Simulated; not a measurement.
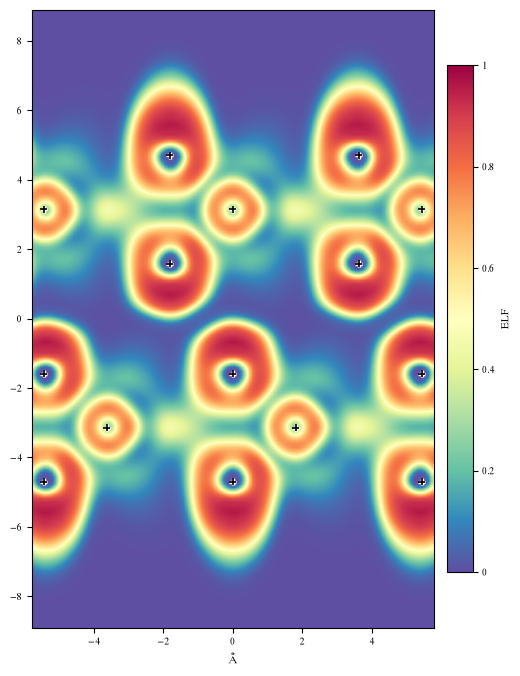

The electron localisation function on a plane through atoms (crosses mark nuclei in the plane).

All numbers below come from DFT PBEsol, scalar-relativistic, plane waves, PAW.

Candidates:
A. SiC, a = 3.08 Å, b = 3.08 Å, c = 10.08 Å, α = 90.00°, β = 90.00°, γ = 120.00°. Space group P6₃mc; a structure from a database of computed crystals, not necessarily the ambient phase.
B. MoS2 (slab), a = 3.14 Å, b = 3.14 Å, c = 24.40 Å, α = 90.00°, β = 90.00°, γ = 120.00°. Computed without spin polarisation.
C. Si15BC16 (cell with a defect), a = 6.16 Å, b = 6.16 Å, c = 10.08 Å, α = 90.00°, β = 90.00°, γ = 120.00°. The program warned that a starting moment wasn't kept; spin-polarised, but the moments vanished.

Which candidate gave the map?

Candidate B: MoS2 on the (110) plane of the calculation cell, a cut from vacuum to vacuum, which holds S and Mo. Mo–S (2.39 Å): the ELF peaks at about 0.85 in the valence shell of S, 0.8 Å from its nucleus, and is about 0.45 at the midpoint.

Wall time of the runs: PBEsol cell relaxation (8 atoms), 19 s on 4 threads; PBEsol single point (6 atoms), 22 s on one thread; PBEsol relaxation (32 atoms), 63 s on 4 threads. They ran on AMD EPYC (Zen 3). The times give a sense of scale, and aren't a controlled comparison. The hosts were shared, and the program was a development build.
